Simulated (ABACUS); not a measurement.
**Energy of ScAg along an even scaling of the cell**

System: ScAg (Pm-3m, 2 atoms in the cell).
Method: Kohn-Sham DFT of a periodic cell, PBE, PseudoDojo NC SR 0.4.1 PBE standard, no spin polarisation (ABACUS 3.10.1).

The 7 runs differ only in the geometry, by an even scaling of the cell at fixed fractional positions. The structure derives from an entry of the Crystallography Open Database.

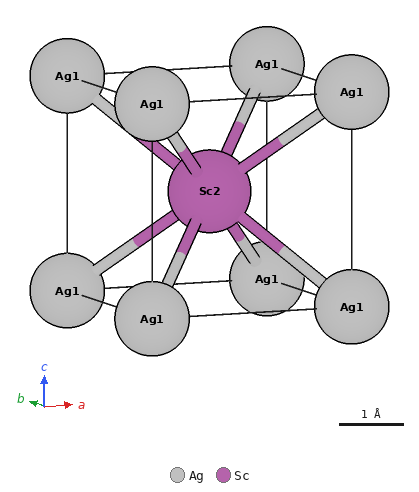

Figure 1. The structure of run 4 (ball-and-stick view of the cell of the calculation, seen slightly off an axis; atoms are numbered from 1 in the order of the input).

**The input of run 4**
```
INPUT_PARAMETERS
suffix              ScAg
calculation         scf
basis_type          pw
pseudo_dir          ./
symmetry            1
dft_functional      pbe
ecutwfc             82
pseudo_rcut         10
nspin               1
nbands              19
ks_solver           dav
smearing_method     fd
smearing_sigma      0.00367493
scf_thr             1e-08
scf_nmax            100
mixing_type         broyden
mixing_beta         0.7
cal_force           1
cal_stress          1
kpar                4
```

**File STRU of run 4**
```
ATOMIC_SPECIES
Ag 107.8682 Ag.upf
Sc 44.9559 Sc.upf

LATTICE_CONSTANT
1.8897261246

LATTICE_VECTORS
3.4120000000 0.0000000000 0.0000000000
0.0000000000 3.4120000000 0.0000000000
0.0000000000 0.0000000000 3.4120000000

ATOMIC_POSITIONS
Direct

Ag
0.0
1
0.0000000000 0.0000000000 0.0000000000 1 1 1

Sc
0.0
1
0.5000000000 0.5000000000 0.5000000000 1 1 1
```

**File KPT of run 4**
```
K_POINTS
0
Gamma
8 8 8 0 0 0
```

Command:
```bash
OMP_NUM_THREADS=1 mpirun -np 4 abacus > log
```

Run 2 differs from it as follows:
```diff
-3.4120000000 0.0000000000 0.0000000000
-0.0000000000 3.4120000000 0.0000000000
-0.0000000000 0.0000000000 3.4120000000
+3.3658862390 0.0000000000 0.0000000000
+0.0000000000 3.3658862390 0.0000000000
+0.0000000000 0.0000000000 3.3658862390
```

**Results, with one run withheld**

| run | volume per atom (Å³) | free energy per atom, from the lowest run given (meV) | pressure (GPa) |
| --- | --- | --- | --- |
| 1 | 18.669 | 38.12 | 8.05 |
| 2 | 19.066 | ? | ? |
| 3 | 19.464 | 9.13 | 3.59 |
| 4 | 19.861 | 2.34 | 1.74 |
| 5 | 20.258 | 0.00 | 0.01 |
| 6 | 20.655 | 1.63 | −1.48 |
| 7 | 21.052 | 6.84 | −2.84 |

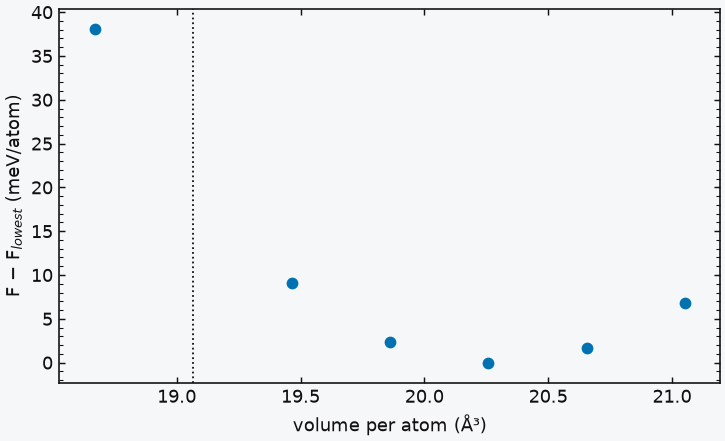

Figure 2. Free energy per atom of the runs given; the dotted line marks run 2.

Fit the runs given and predict run 2.

A cubic polynomial in V^(−2/3) (the Birch–Murnaghan form), fitted to the 6 runs given, misses them by at most 0.01 meV per atom. With x = V^(−2/3) − 0.13587 Å⁻², it reads F = 1.3035 + 1843 x + 6.4638e+05 x² + 1.1326e+06 x³ (meV per atom). At run 2 it gives 20.88 meV per atom, and the run itself gives 20.87. The slope of the fit gives a pressure −dF/dV of 5.81 GPa there, and the run prints 5.74 GPa. The two needn't agree exactly: the fit is approximate, and the printed stress carries an error of its own. The fit has its minimum at 20.287 Å³ per atom, where V d²F/dV² gives 81.4 GPa: the bulk modulus at this level, since symmetry fixes the shape and the positions.

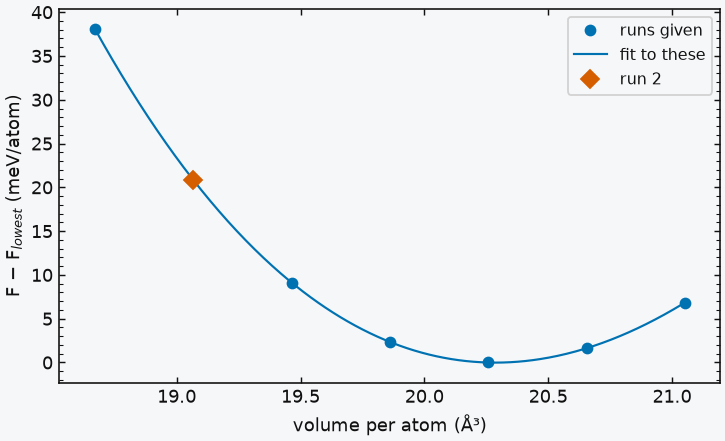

Figure 3. The fit and the withheld run.

**Some lines of the output (run 2)**
```
[...]
                             Volume (A^3) = 38.1327
 E_Fermi        1.0879514170         14.8023384183
 E_Fermi        1.0712178043         14.5746659378
 E_Fermi        1.0650435870         14.4906614012
 E_Fermi        1.0650458784         14.4906925770
 E_Fermi        1.0668559034         14.5153192310
 E_Fermi        1.0659735756         14.5033145452
 E_Fermi        1.0658420660         14.5015252659
 E_KS(sigma->0) -406.8671565067      -5535.7116575485
 E_Fermi        1.0659001633         14.5023157203
 final etot is -5535.7184791 eV
 EFERMI = 14.50231572 eV
 TOTAL-PRESSURE: 57.361061 KBAR
 !FINAL_ETOT_IS -5535.7184791049166961 eV
```

Timing: 7 timed runs behind this (PBE equation of state; inputs of 2 atoms) took 7.9 to 10 s of wall time each (median 9.1 s), on 4 MPI ranks of Intel Xeon Platinum 8375C (Ice Lake). The hosts were shared with other jobs, which can slow a run.
